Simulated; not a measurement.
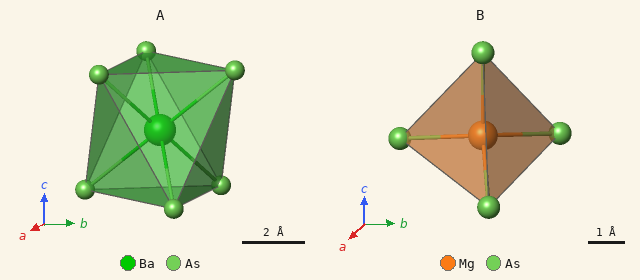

Coordination polyhedra in BaMg2As2 (P-3m1). The shape measure S (0 to 100) is the computed least-squares distance from an ideal polyhedron; S = 0 means ideal. The structure is a calculation's input; it may be strained or unrelaxed.

Q: Which coordination does each panel show?

A: A. BaAs6: a slightly distorted octahedron (coordination number 6, S = 0.55; next best trigonal prism, S = 15.1); mean bond 3.36 Å.
B. MgAs4: an essentially ideal tetrahedron (coordination number 4, S = 0.07; next best see-saw, S = 9.2); mean bond 2.71 Å.

The PBE single point behind this (5 atoms in its input) took 7.5 s on one thread (processor not recorded). The program was a development build.
